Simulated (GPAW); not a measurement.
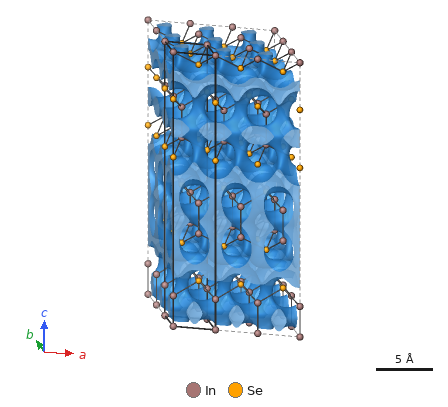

Crystal voids of InSe in space group R3m: the blue surface encloses the regions where the procrystal electron density, the sum of the densities of spherically averaged neutral Hartree-Fock atoms, is below 0.01 e/bohr³ (3×3×1 cells, view slightly off an axis). No self-consistent density enters. Pale faces close the region where the drawn box cuts it. From Rb on the atoms have core potentials, so only their outer electrons count. The usual level for crystal voids is 0.002 e/bohr³; this crystal has almost no region below it, so a higher level is used, which marks the interstitial space of lowest density.

Origin of the cell: an entry of the Crystallography Open Database, as set up for an electronic-structure calculation.

```
In Se
1.0
     4.00000    0.00000    0.00000
    -2.00000    3.46410    0.00000
     0.00000    0.00000   25.32000
In Se
6 6
Direct
  0.00000 0.00000 0.11140
  0.00000 0.00000 0.00000
  0.66667 0.33333 0.44473
  0.66667 0.33333 0.33333
  0.33333 0.66667 0.77807
  0.33333 0.66667 0.66667
  0.66667 0.33333 0.16143
  0.33333 0.66667 0.28317
  0.33333 0.66667 0.49477
  0.00000 0.00000 0.61650
  0.00000 0.00000 0.82810
  0.66667 0.33333 0.94983
```

> What share of the cell is void by this measure?

The voids take about 32 % of the cell (110 Å³ of 350.8 Å³) and are bounded by about 230 Å² of surface per cell.

> Are the voids connected in the whole crystal?

Where they connect, they form a three-dimensional network.

> How low does the density fall, and where?

To about 0.0026 e/bohr³ near 0.00, 0.00, 0.23 (fractional), 2.7 Å from the nearest nucleus.

> At what density do the voids first join through the crystal?

At about 0.0052 e/bohr³, as a two-dimensional network in layers parallel to (001).

Cost: the PBE single point behind this (4 atoms in its input) took 16 min (wall time) on one thread of Arm Neoverse N1. The host was shared with other jobs, which can slow a run.
